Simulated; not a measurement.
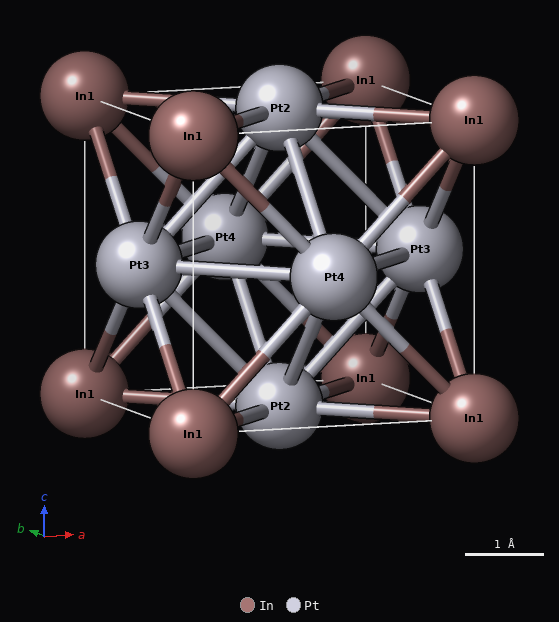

The starting structure (ball-and-stick view of the cell of the calculation, seen slightly off an axis; atoms are numbered from 1 in the order of the input). An atom can appear more than once, as a periodic image.

Geometry relaxation, with input and output: InPt3

The run: geometry relaxation of InPt3 (Pm-3m, 4 atoms in the cell). Method and program: DFT LDA, scalar-relativistic, plane waves, PAW, no spin polarisation.

The structure derives from an entry of the Crystallography Open Database. It belongs to a series of runs on one base structure; here: relaxed again at 15 GPa on a finer mesh. Figures and captions count atoms from 1; the log counts them from 0 in places.

What the program printed:
```
band count auto-derived: 42 (N_el = 67.0; filled up to band 34; 41 by the electrons, moments and atoms)
Engine: dft, x86_64-unknown-linux-gnu
Pseudopotentials: kind: paw
Pseudopotential: In, paw, valence charge 13, recommended cutoff 420 eV (normal), In.paw
Pseudopotential: Pt, paw, valence charge 18, recommended cutoff 420 eV (normal), Pt.paw
Functional definition: SPW92
  exchange = slater_x
  correlation = pw_c
Crystal: 4 atoms, lattice volume = 59.148 Å³
Basis set: ecut = 420 eV, 1189 PW (Γ)
Bands: 42, of which v1, the nominal top of the filled ones, is band 34 counted from 1 (33 counted from 0)
Symmetry: 48 space group operations
Space group: Pm-3m (ITA 221), of the structure as read, at distance tolerance 3.9e-5 Å
k-points: 84 of 1728
Non-local potential: In, projectors of the file, l = 0: 2, l = 1: 2, l = 2: 2, l = 3: 2
Non-local potential: Pt, projectors of the file, l = 0: 3, l = 1: 2, l = 2: 2, l = 3: 1
PAW form: soft (Blöchl's): semilocal exchange-correlation on the pseudo side does not see the compensation charge
PAW frozen core: In, regenerated for the run's functional, and the local potential with it (the file was generated under x = pbe(κ = 0.804, μ = 0.2195149727645171), c = pbe(β = 0.06672455060314922))
PAW frozen core: Pt, regenerated for the run's functional, and the local potential with it (the file was generated under x = pbe(κ = 0.804, μ = 0.2195149727645171), c = pbe(β = 0.06672455060314922))
PAW one-centre angular grid: In, 590 points (default); XC on 64 Gauss nodes
PAW one-centre angular grid: Pt, 590 points (default); XC on 64 Gauss nodes
Initial density: superposition of atomic densities (neutral atoms: chi_scale 0, normalization atom), corrected by the library's trained network
Initial wavefunctions: pseudopotential atomic-orbital guess
Functional: x = slater, c = lda
SCF iter   1: F=—  HF=-42193.622465 eV  |F-HF|=—  |Δ(HF+E_count)|=         —  Δρ=1.02e-2  dr2=5.20e-2  ethr=1.77e-3  ⟨swp⟩=6.1  Hψ=13232  notcnv=0  defer=20
preconditioner: auto → Kerker (q_TF=auto, 2.786 Å⁻¹)  [metal: Δε(μ)=0.012 eV  Ē_g=12.993 eV  σ=0.150 eV  W_gap=0.02  n_scr=18 (ndim 8)  ℏωp=31.7 eV  f_vac=0.000  D(μ)=2.43/eV (n_scr^D=18)]
SCF iter   2: F=—  HF=-42193.612159 eV  |F-HF|=—  |Δ(HF+E_count)|=   1.03e-2  Δρ=5.13e-3  dr2=1.49e-2  ethr=7.76e-5  ⟨swp⟩=1.4  Hψ=4444  notcnv=0  defer=19
SCF iter   3: F=—  HF=-42193.607965 eV  |F-HF|=—  |Δ(HF+E_count)|=   4.19e-3  Δρ=8.03e-4  dr2=6.93e-4  ethr=2.23e-5  ⟨swp⟩=2.1  Hψ=4886  notcnv=0  defer=21
SCF iter   4: F=—  HF=-42193.607745 eV  |F-HF|=—  |Δ(HF+E_count)|=   2.21e-4  Δρ=1.94e-4  dr2=5.70e-5  ethr=1.03e-6  ⟨swp⟩=2.3  Hψ=4503  notcnv=0  defer=21
SCF iter   5: F=—  HF=-42193.607724 eV  |F-HF|=—  |Δ(HF+E_count)|=   2.08e-5  Δρ=4.98e-5  dr2=1.29e-6  ethr=8.51e-8  ⟨swp⟩=2.0  Hψ=4834  notcnv=0  defer=21
SCF iter   6: F=-42193.607723 eV  HF=-42193.607723 eV  |F-HF|=4.40e-8  |Δ(HF+E_count)|=   4.86e-7  Δρ=1.24e-5  dr2=9.28e-8  ethr=1.49e-10  ⟨swp⟩=12.4  Hψ=25300  notcnv=0
SCF 1 converged in 6 iterations: F = -42193.607723 eV  dr2 = 9.28e-8
  greatest PAW one-centre occupation: 1.000 electrons in one spin orbital (limit 2), on the Pt atom at site 3 (counted from 0), in its partial waves of l = 0
relax step   1: F+E_penalty+E_count = -42193.60772315 eV  Δ(F+E_penalty+E_count) = +0.000e0 eV  max|allowed force component| = 2.823e-28 eV/Å  Δτ_max = 0.0000 Å  P = +15.019 GPa  Ω = 59.148 Å³  (6 SCF iters, dr2 threshold 1.00e-7 eV, accepted)
Initial density: handed on by an earlier stage of this run
Initial wavefunctions: pseudopotential atomic-orbital guess (no wavefunctions were taken with the density)
iter 1 solved again at ethr=1.33e-8 eV; its pass at ethr=3.10e-3 eV (dr2=8.94e-6 eV) is discarded
SCF iter   1: F=—  HF=-42193.607721 eV  |F-HF|=—  |Δ(HF+E_count)|=         —  Δρ=1.22e-5  dr2=8.97e-8  ethr=1.33e-8  ⟨swp⟩=3.9  Hψ=22907  notcnv=0
preconditioner: auto → Kerker (q_TF=auto, 2.786 Å⁻¹)  [metal: Δε(μ)=0.016 eV  Ē_g=13.024 eV  σ=0.150 eV  W_gap=0.03  n_scr=18 (ndim 8)  ℏωp=31.7 eV  f_vac=0.000  D(μ)=2.45/eV (n_scr^D=18)]
SCF iter   2: F=—  HF=-42193.607723 eV  |F-HF|=—  |Δ(HF+E_count)|=   2.07e-6  Δρ=8.36e-6  dr2=4.57e-8  ethr=1.34e-10  ⟨swp⟩=1.9  Hψ=4243  notcnv=0
SCF iter   3: F=—  HF=-42193.607723 eV  |F-HF|=—  |Δ(HF+E_count)|=   1.32e-8  Δρ=1.39e-6  dr2=1.36e-9  ethr=6.82e-11  ⟨swp⟩=2.0  Hψ=4684  notcnv=0
SCF iter   4: F=—  HF=-42193.607723 eV  |F-HF|=—  |Δ(HF+E_count)|=  1.96e-10  Δρ=4.14e-7  dr2=1.69e-10  ethr=2.03e-12  ⟨swp⟩=2.1  Hψ=4669  notcnv=0
SCF iter   5: F=—  HF=-42193.607723 eV  |F-HF|=—  |Δ(HF+E_count)|=  6.55e-11  Δρ=1.13e-7  dr2=1.30e-11  ethr=1.00e-12  ⟨swp⟩=1.3  Hψ=3557  notcnv=0
SCF iter   6: F=-42193.607723 eV  HF=-42193.607723 eV  |F-HF|=2.18e-11  |Δ(HF+E_count)|=  7.28e-12  Δρ=2.94e-8  dr2=6.42e-13  ethr=1.00e-12  ⟨swp⟩=5.4  Hψ=13966  notcnv=0
SCF 2 converged in 6 iterations: F = -42193.607723 eV  dr2 = 6.42e-13
  greatest PAW one-centre occupation: 1.000 electrons in one spin orbital (limit 2), on the Pt atom at site 2 (counted from 0), in its partial waves of l = 0
relax step   2: F+E_penalty+E_count = -42193.60772317 eV  Δ(F+E_penalty+E_count) = -1.776e-8 eV  max|allowed force component| = 2.528e-28 eV/Å  Δτ_max = 0.0000 Å  P = +15.020 GPa  Ω = 59.148 Å³  stress off target by 1.98e-2 GPa  SCF on the basis re-selected at this cell (its energy is not comparable with the rows above)  (6 SCF iters)
```

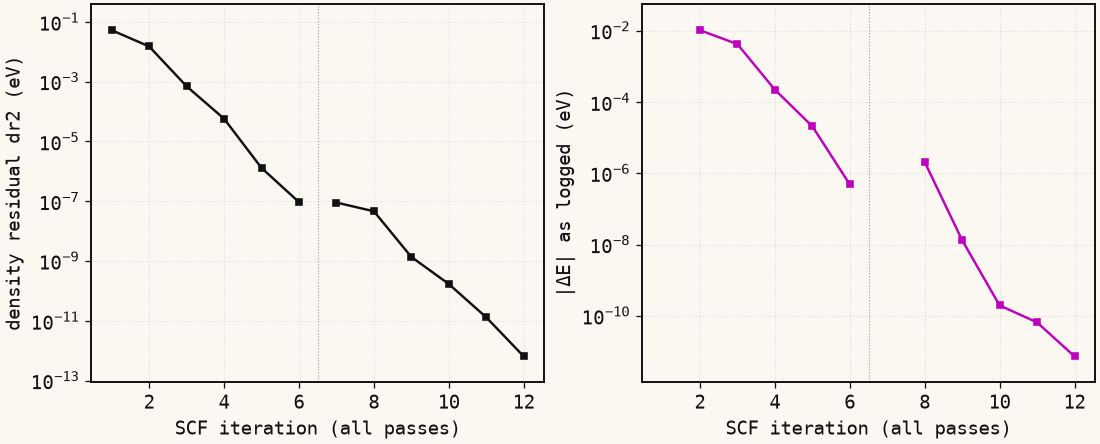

Convergence of the self-consistent field: density residual dr2 and size of the energy change against the SCF iteration. The dotted lines part the SCF passes of the relaxation: geometry steps, rejected trials and re-solves on a re-selected basis. The passes take 6 and 6 iterations.

```
basis re-selected at this cell: Δ(F+E_penalty+E_count) = -1.776e-8 eV, ΔP = +0.000 GPa vs the last step (what re-selecting the basis moved, of the pressure what is left beyond the Pulay correction that the steps carried, after the strain that the cell walked since its last selection, with what the two solves' SCF thresholds leave and, on support functions, any second-order correction that the steps lacked; it is no measure of the basis error at this ecutwfc). This SCF's stress stands 1.98e-2 GPa from its target on what of the cell is left free (relax.cell.stress_tol is 2.00e-2 GPa) and its largest allowed force component is 2.53e-28 eV/Å (relax.f_tol is 1.00e-3 eV/Å): within both
SCF converged after 6 iterations
Free energy (F): -42193.607723 eV
Harris-Foulkes:  -42193.607723 eV  (|F-HF|=2.18e-11)
Internal energy: -42193.431333 eV  (E = F + TS)
E sigma→0 (E₀):  -42193.519528 eV
Entropy (-TS):   -0.176391 eV (-44.098 meV/atom)
Fermi energy:    22.609031 eV
--- Per-component energies (eV) ---
  E_band       = -296.509325
  E_kinetic    = 2175.256573
  E_local      = -5194.227543  (includes V_loc(G=0)·N_el)
  E_nonlocal   = 992.727782
  E_hartree    = 1970.380892
  E_xc         = -1001.075514
  E_vxc        = -1017.732402  (∫ρ·V_xc dr)
  E_paw        = -31551.992955  (= ΣΔE_a)
  E_vpaw       = -1193.296013  (= ΣTr[D̂ρ^β])
  E_aug_tail   = 0.000499  (compensation charges beyond the density's cutoff)
  E_ewald      = -9586.177213
  E_core_change = 1.676145  (= ΣΔE_core)
  E_smearing   = -0.176391  (= −TS)
  E_closure    = -0.000000  (closes the sum)
  Σ components = -42193.607723   (vs F -42193.607723, Δ=0.00e0)
--- Forces (eV/Å), atoms counted from 1 ---
  atom   1  In    -0.00000000     0.00000000    -0.00000000
  atom   2  Pt     0.00000000    -0.00000000    -0.00000000
  atom   3  Pt     0.00000000     0.00000000    -0.00000000
  atom   4  Pt     0.00000000    -0.00000000     0.00000000
  max |Σ_I F_I| component: 9.55e-28 eV/Å
--- Stress (GPa, compression-positive) ---
       15.019765       0.000000       0.000000
        0.000000      15.019765      -0.000000
        0.000000      -0.000000      15.019765
  P = ⅓ Tr σ = 15.0198 GPa (150.198 kbar)
--- Band table (eV; the first three rows and the last of 84) ---
  k-point 0: bands = ["-75.9274", "-75.8905", "-75.8905", "-30.2460", "-30.2460", "-30.2460", "-30.0356", "-30.0356", "-30.0356", "-29.8975", "-29.8975", "-29.8975", "8.0326", "8.0326", "8.1178", "8.1178", "8.1178", "11.1890", "15.1419", "16.8036", "16.8036", "16.8036", "17.0887", "17.0887", "20.3581", "20.3581", "20.3581", "21.6942", "21.6942", "22.6409", "22.7032", "22.7032", "22.7032", "23.1820", "23.1820", "23.1820", "28.8905", "30.2779", "30.2779", "31.9711", "31.9711", "31.9711"]
  k-point 1: bands = ["-75.9268", "-75.8910", "-75.8905", "-30.2427", "-30.2427", "-30.2405", "-30.0366", "-30.0366", "-30.0359", "-29.9038", "-29.9001", "-29.9001", "8.0397", "8.0459", "8.1196", "8.1245", "8.1245", "11.2791", "15.2016", "16.8152", "16.8386", "16.8386", "17.0352", "17.1548", "20.1971", "20.1971", "20.3236", "21.5489", "21.6878", "22.3357", "22.3357", "22.3742", "22.5528", "23.1822", "23.7008", "23.7008", "28.9207", "30.2361", "30.3450", "32.0474", "32.0474", "32.3737"]
  k-point 2: bands = ["-75.9252", "-75.8926", "-75.8905", "-30.2331", "-30.2331", "-30.2243", "-30.0395", "-30.0395", "-30.0366", "-29.9222", "-29.9071", "-29.9071", "8.0589", "8.0822", "8.1246", "8.1429", "8.1429", "11.5470", "15.3693", "16.8479", "16.8627", "16.9386", "16.9386", "17.3500", "19.8324", "19.8324", "20.2288", "21.0496", "21.6595", "21.7506", "21.8400", "21.8400", "22.3040", "23.1830", "24.5679", "24.5679", "28.4541", "30.1191", "31.2458", "32.0514", "32.0514", "32.8806"]
  k-point 83: bands = ["-75.9027", "-75.9027", "-75.9027", "-30.3526", "-30.2133", "-30.2133", "-30.2133", "-29.9152", "-29.9152", "-29.9152", "-29.9122", "-29.9122", "8.0399", "8.0399", "8.0399", "8.3165", "8.3165", "13.9578", "16.1723", "16.1723", "16.1723", "18.5539", "18.5539", "18.5539", "20.2352", "20.2352", "20.2352", "20.3031", "20.3031", "20.3031", "20.9227", "20.9227", "22.0146", "22.6908", "22.6908", "22.6908", "26.1918", "27.3001", "27.3001", "27.3001", "36.1637", "36.1637"]
--- Relaxed structure (1 steps of the walk, 1 accepted, 1 SCFs on fresh bases) ---
  F+E_penalty+E_count = -42193.60772317 eV   max|allowed force component| = 2.528e-28 eV/Å   (the final SCF, on the basis selected at the relaxed cell)
  cell:  # Å, volume = 59.1477 Å³
    - [3.8962431937, 0.0, 0.0]
    - [0.0, 3.8962431937, 0.0]
    - [0.0, 0.0, 3.8962431937]
  atoms:
    - { symbol: In, position: [0.0, 0.0, 0.0] }
    - { symbol: Pt, position: [0.49999999999999994, 0.49999999999999994, 0.0] }
    - { symbol: Pt, position: [0.0, 0.49999999999999994, 0.49999999999999994] }
    - { symbol: Pt, position: [0.49999999999999994, 0.0, 0.49999999999999994] }
```

Trajectory as extended XYZ (Å, eV, eV/Å), 2 frames, from step=1 to step=2:
```
4
Lattice="3.8962 0.0000 0.0000 0.0000 3.8962 0.0000 0.0000 0.0000 3.8962" Properties=species:S:1:pos:R:3:forces:R:3 step=1 energy=-42193.60772 pressure_GPa=15.02
In    0.0000    0.0000    0.0000    0.0000   0.0000   0.0000
Pt    1.9481    1.9481    0.0000    0.0000   0.0000   0.0000
Pt    0.0000    1.9481    1.9481    0.0000   0.0000   0.0000
Pt    1.9481    0.0000    1.9481    0.0000   0.0000   0.0000
4
Lattice="3.8962 0.0000 0.0000 0.0000 3.8962 0.0000 0.0000 0.0000 3.8962" Properties=species:S:1:pos:R:3:forces:R:3 step=2 energy=-42193.60772 pressure_GPa=15.02
In    0.0000    0.0000    0.0000    0.0000   0.0000   0.0000
Pt    1.9481    1.9481    0.0000    0.0000   0.0000   0.0000
Pt    0.0000    1.9481    1.9481    0.0000   0.0000   0.0000
Pt    1.9481    0.0000    1.9481    0.0000   0.0000   0.0000
```

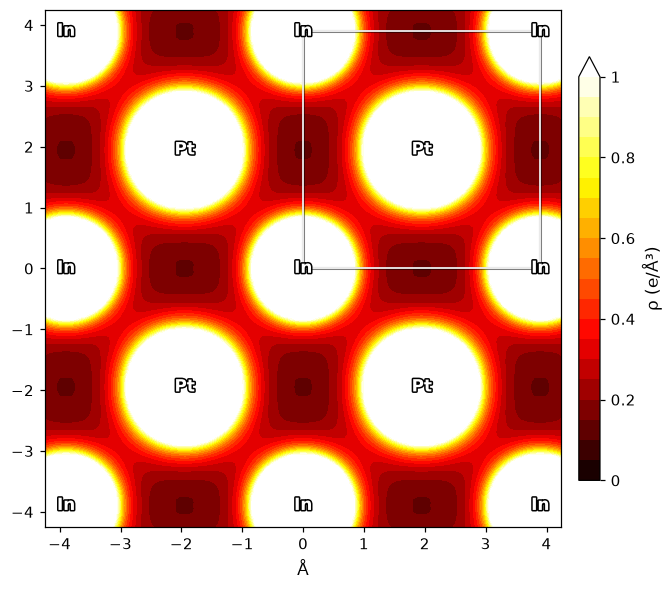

Valence electron density on the (100) plane of the conventional cell. Atoms in the plane: In and Pt. In–Pt (2.76 Å): ρ is about 0.34 e/Å³ halfway. Away from the nuclei the density in this plane falls to 0.15 e/Å³ at its lowest. The plotted fields are those of the smooth pseudo-waves, so they aren't physical inside the PAW spheres.

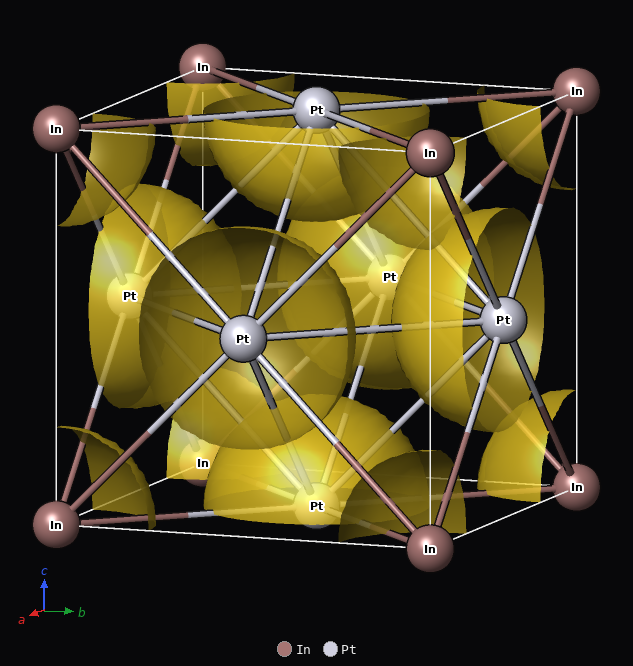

Isosurface of the valence electron density at 0.6 e/Å³ (yellow), seen slightly off an axis. Sticks mark near contacts. The outline is the cell set on symmetry axes. At this value the density breaks into separate islands; it holds about 80 % of the electrons treated as valence (semicore included). It is pinched off along the In–Pt (2.76 Å) and Pt–Pt (2.76 Å) contacts. On the grid the lowest density along these lines, outside the cores, is 0.33 e/Å³ (In–Pt, 2.76 Å) and 0.4 e/Å³ (Pt–Pt, 2.76 Å).

This output came from the following input.

The input:
```yaml
crystal:
  lattice:
    - [3.8962431937, 0.0, 0.0]
    - [0.0, 3.8962431937, 0.0]
    - [0.0, 0.0, 3.8962431937]
  atoms:
    - { symbol: In, position: [0.0, 0.0, 0.0] }
    - { symbol: Pt, position: [0.5, 0.5, 0.0] }
    - { symbol: Pt, position: [0.0, 0.5, 0.5] }
    - { symbol: Pt, position: [0.5, 0.0, 0.5] }
basis:
  ecutwfc: 420
kpoints:
  mp_grid: { grid: [12, 12, 12] }
hamiltonian:
  xc: lda
scf:
  occupations: { method: fermi_dirac, width: 0.15 }
output:
  forces: true
  stress: true
  eigenvalues: true
  write_density: true
  write_potential: true
  elf: true
  volumetric_format: npy
relax:
  adjacent_minimum: "off"
  f_tol: 0.001
  max_steps: 60
  cell: { stress_tol: 0.02, p_target: 15.0 }
```

Launch command:
```bash
dft run input.yaml --threads 1 --pin off --max-ram 3072MiB --backend cpu --events-out ev --progress --plain --runs-dir out
```

Results in brief:

```json
{"quantity": "outcome", "value": "converged"}
{"quantity": "space group (tolerance 0.01 Å)", "value": "Pm-3m (221)"}
{"quantity": "electrons treated", "value": "67"}
{"quantity": "free energy", "value": "−42193.6077 eV"}
{"quantity": "Fermi energy", "value": "22.609 eV"}
{"quantity": "gap on the k-point mesh", "value": "none (metallic)"}
{"quantity": "pressure", "value": "15.02 GPa"}
{"quantity": "final volume", "value": "59.15 Å³"}
{"quantity": "largest force (length of the vector) at the end", "value": "under 0.001 eV/Å"}
{"quantity": "final cell", "value": "a = 3.896 Å, b = 3.896 Å, c = 3.896 Å, α = 90.00°, β = 90.00°, γ = 90.00°"}
{"quantity": "hardware", "value": "1 thread of Intel Xeon @ 2.90GHz (Ice Lake), 16 GiB of memory available, shared host"}
{"quantity": "wall time", "value": "16 s"}
{"quantity": "peak memory", "value": "0.51 GiB"}
```

Remarks:

Results are sensitive to the k-point mesh. Spin–orbit coupling is left out, which matters for Pt. The cell was relaxed to the target pressure of the input; what is minimised is then the enthalpy E + pV.
